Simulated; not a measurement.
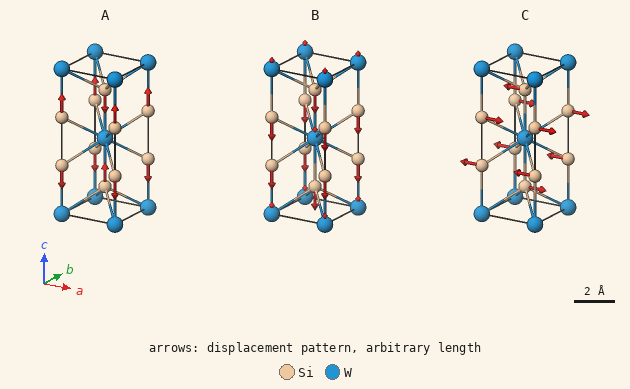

Modes of solid Si₂W relaxed at 7 GPa, space group I4/mmm (No. 139), at the zone centre (one member of each degenerate set). The red arrows give the relative displacements of the atoms. The picture is a ball-and-stick view of the conventional cell (2 times the calculation's cell), seen from a free direction. Lengths and directions refer to the drawn axes.

Method: DFT PBEsol, scalar-relativistic, plane waves, PAW.

The frequencies depend somewhat on the k-mesh and the smearing.

Question: Give the symmetry species and the selection rules of each.

Answer: A is A₁g, Raman-active by symmetry (462 cm⁻¹). B is A₂u, infrared-active by symmetry (322 cm⁻¹). C is E_g, Raman-active by symmetry (359 cm⁻¹). The crystal has a centre of inversion, so no mode is both. In a metal the free carriers screen the infrared response.

The PBEsol phonon run behind this took 2.2 min (wall time) on one thread of Intel Xeon 6975P-C (Granite Rapids), with a peak memory of 1.8 GiB. The host was shared, and the program was a development build.
